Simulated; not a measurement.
LiPt (space group P-6m2, No. 187). Coordinates: coordinates from a relaxation at a target pressure of 5 GPa with the program, DFT PBE, scalar-relativistic, plane waves, PAW.

```cif
data_structure
_symmetry_space_group_name_H-M 'P-6m2'
_symmetry_Int_Tables_number 187
_cell_length_a 2.7352
_cell_length_b 2.7352
_cell_length_c 4.1281
_cell_angle_alpha 90.000
_cell_angle_beta 90.000
_cell_angle_gamma 120.000
_cell_volume 26.75
loop_
_atom_site_label
_atom_site_type_symbol
_atom_site_symmetry_multiplicity
_atom_site_Wyckoff_symbol
_atom_site_fract_x
_atom_site_fract_y
_atom_site_fract_z
_atom_site_occupancy
Li1 Li 1 b 0.00000 0.00000 0.50000 1
Pt1 Pt 1 e 0.66667 0.33333 0.00000 1
```

Bonds are taken as Li–Li below 3.1 Å, Li–Pt below 2.9 Å and Pt–Pt below 3.1 Å; no other contact counts. Simplification: prune 0- and 1-connected atoms, fold 2-connected ones into links.

What net does this leave?

The result is a uninodal 12-connected, three-periodic net: Li and Pt are 12-connected nodes. It is the hcp net, known from hexagonal close packing. It is a single net, without interpenetration.

```
     node  links  point symbol  coordination sequence
Li and Pt     12    3²⁴·4³³·5⁹   12 44 96 170 264 380
```

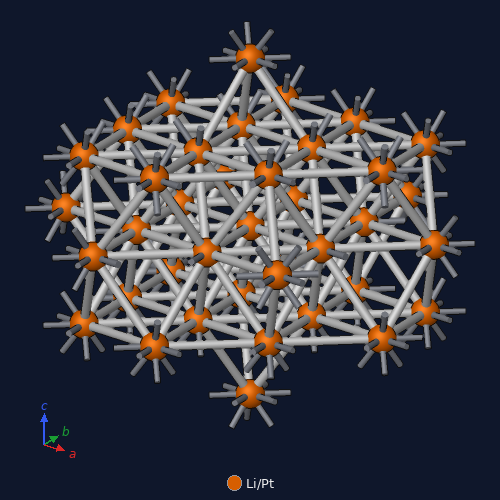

Nodes are coloured by topological kind. Edges to nodes outside the piece are drawn as stubs.

Time and hardware: the run behind this (2 atoms in its input) took 16 s of wall time on one thread (processor not recorded). The command was `dft run input.yaml --threads 1 --pin off --max-ram 1331MiB --backend cpu --events-out ev --progress --plain --runs-dir out`. The program was a development build.
